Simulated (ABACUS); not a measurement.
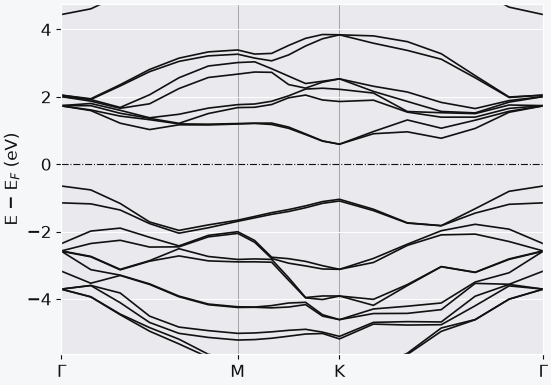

Band structure of a slab of MoS₂, 6 atoms in the cell. ABACUS 3.10.1; PBEsol, PseudoDojo NC SR 0.4.1 PBEsol standard, no spin polarisation, no spin-orbit coupling, 1102 eV cutoff, Fermi-Dirac smearing of 0.05 eV. Energies are counted from the Fermi level. The path has few k points, so lines between them are rough.

The bands leave a gap. The gap along this path is 1.24 eV and indirect, from the valence-band top at Γ to the conduction-band bottom at K; the smallest direct gap is 1.64 eV, at K. The top valence level at Γ is a single band, not degenerate (spin aside). The top valence band spans 1.3 eV and the lowest conduction band 1.1 eV. The direct gaps are 1.64 eV at K, 2.85 eV at M and 2.38 eV at Γ.

The density is read from an earlier self-consistent run, whose mesh may be coarse. Spin-orbit coupling is left out, which matters for Mo. The spacing between the layers, which shifts such gaps, was taken as given. LDA, GGA and most meta-GGA functionals understate gaps.

Timing: the ABACUS run behind this (6 atoms in its input, one SCF iteration) took 67 s (wall time) on 4 MPI ranks of AMD EPYC 7R43 (Zen 3). Launch command: `OMP_NUM_THREADS=1 mpirun -np 4 abacus > log`. The host was shared with other jobs, which can slow a run.
